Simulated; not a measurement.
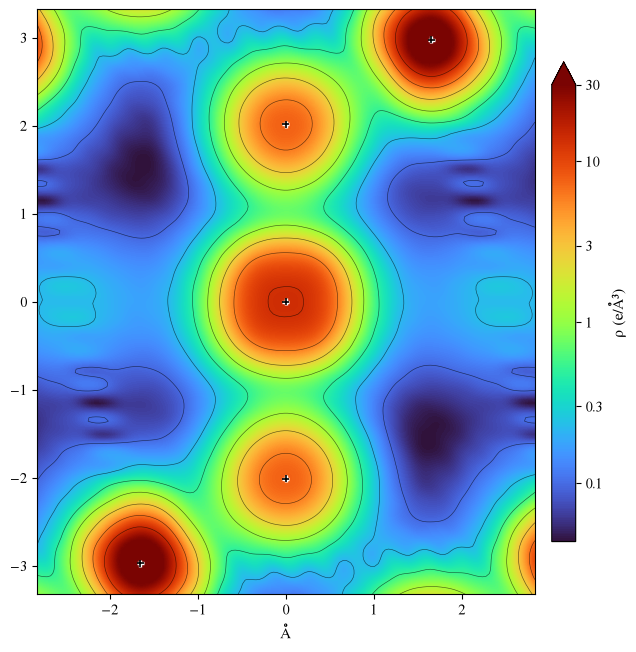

The valence charge density (pseudo) on a plane through atoms (crosses mark nuclei in the plane).

Method: DFT PBE, scalar-relativistic, plane waves, PAW.

Candidates:
A. Ti₅Si, a = 5.05 Å, b = 5.05 Å, c = 13.32 Å, α = 90.00°, β = 90.00°, γ = 120.00°. Space group R32; a cell that goes back to a database of computed crystals (as listed there, or changed since), not necessarily the ambient phase; computed without spin polarisation.
B. TiO₂, a = 3.80 Å, b = 3.80 Å, c = 9.70 Å, α = 90.00°, β = 90.00°, γ = 90.00°. Space group I4₁/amd; computed without spin polarisation.
C. CoPdO₂, a = 2.86 Å, b = 4.96 Å, c = 6.17 Å, α = 105.53°, β = 90.00°, γ = 90.00°. Space group R-3m; computed without spin polarisation.

Q: Which candidate gave the map?

A: Candidate C: CoPdO₂ on the (100) plane of the calculation cell, which holds Co, Pd and O. Co–O (1.91 Å): ρ at the midpoint is about 0.72 e/Å³. Pd–O (2.01 Å): ρ at the midpoint is about 0.75 e/Å³.

Wall time of the runs: PBE single point (2 runs, 8 to 12 atoms), 4.7 to 8.7 s each on 2 threads; PBE cell relaxation (6 atoms), 1.7 min on one thread. They ran on AMD EPYC 9R45 (Zen 5) or Intel Xeon 6975P-C (Granite Rapids). This isn't a like-for-like benchmark. The hosts were shared, and the program was a development build.
